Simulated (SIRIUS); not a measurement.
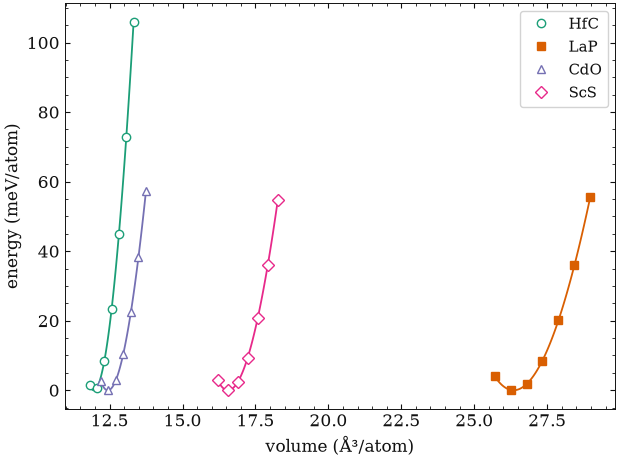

Calculation (SIRIUS 7.12.0): all-electron LAPW DFT, no spin polarisation; energies at scaled volumes of the given cell, shape and fractions fixed, counted from the fit's minimum, third-order Birch-Murnaghan fit. Level: LDA.

occupations Fermi–Dirac; potentials all electron FP LAPW.

**Figure.** Energy against volume, with one curve for each compound, for CdO, HfC, LaP and ScS (all in space group Fm-3m (No. 225)).

Settings that differ: HfC: k mesh 10×10×10, smearing width 0.05 eV; LaP: k mesh 8×8×8, smearing width 0.02 eV; CdO: k mesh 10×10×10, smearing width 0.05 eV; ScS: k mesh 9×9×9, smearing width 0.05 eV.

The fitted equilibrium volumes, smallest first, are HfC 11.957, CdO 12.440, ScS 16.559, LaP 26.349 Å³/atom. The fitted bulk moduli, smallest first, are LaP 77.9, ScS 117.5, CdO 162.3, HfC 260.5 GPa.

Cost: 4 timed runs behind this (LDA equation of state; inputs of 2 atoms) needed 4.1 to 10 min of wall time each, on one thread of various Arm Neoverse and Intel Xeon processors. The hosts were shared with other jobs, which can slow a run.
